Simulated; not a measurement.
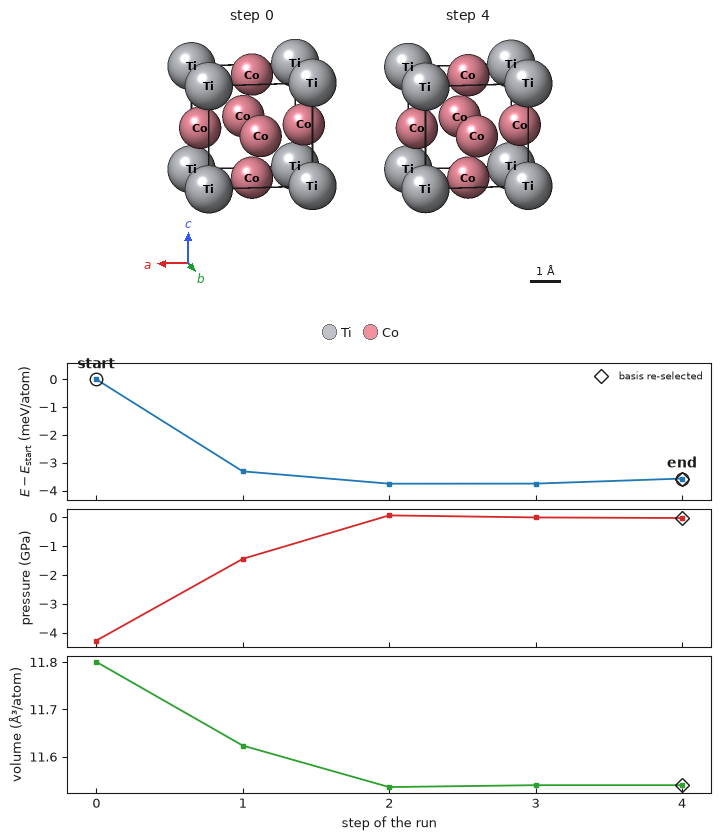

First and last geometry of a relaxation of a crystal of TiCo$_{3}$ (set up in Pm-3m), with the history of the run. The picture is a spheres-only view of the cell of the calculation, seen from a free direction.

Method: DFT r2SCAN, scalar-relativistic, plane waves, PAW.

Input file:
```yaml
crystal:
  lattice:
    - [3.614, 0.0, 0.0]
    - [0.0, 3.614, 0.0]
    - [0.0, 0.0, 3.614]
  atoms:
    - { symbol: Ti, position: [0.0, 0.0, 0.0], spin: -0.76 }
    - { symbol: Co, position: [0.0, 0.5, 0.5], spin: 1.46 }
    - { symbol: Co, position: [0.5, 0.0, 0.5], spin: 1.46 }
    - { symbol: Co, position: [0.5, 0.5, 0.0], spin: 1.46 }
basis:
  ecutwfc: 500
kpoints:
  mp_grid: { grid: [12, 12, 12] }
hamiltonian:
  xc: r2scan
scf:
  occupations: { method: gaussian, width: 0.1 }
output:
  forces: true
  stress: true
  eigenvalues: true
  populations: true
  write_density: true
  write_potential: true
  elf: true
  volumetric_format: npy
magnetization:
  spin_polarized: true
relax:
  adjacent_minimum: "off"
  f_tol: 0.005
  max_steps: 80
  cell: { stress_tol: 0.05 }
```

Launched with:
```bash
dft run input.yaml --threads 2 --pin off --max-ram 5120MiB --backend cpu --events-out ev --progress --plain --runs-dir out
```

Question: Did the run converge, and what did it change?

Answer: It converged. The atoms keep their places relative to the cell (all moves are under 0.005 Å). The drawn cell changes as follows: a = b = c 3.614 → 3.587 Å (−0.7 %); the volume changes by −2.2 %. Near-neighbour distances that change, for instance: Ti1–Co2 2.555 → 2.537 Å, Co2–Co3 2.555 → 2.537 Å. The space group stays Pm-3m (No. 221). The energy falls by 3.6 meV per atom in 3 accepted moves (4 points after the start). All forces vanish by symmetry, so only the cell relaxes. The pressure goes from −4.27 to −0.02 GPa. The SCF was repeated once at an unchanged geometry on a basis and grid sized afresh for the cell, which shifted the energy by 0.2 meV per atom at most.
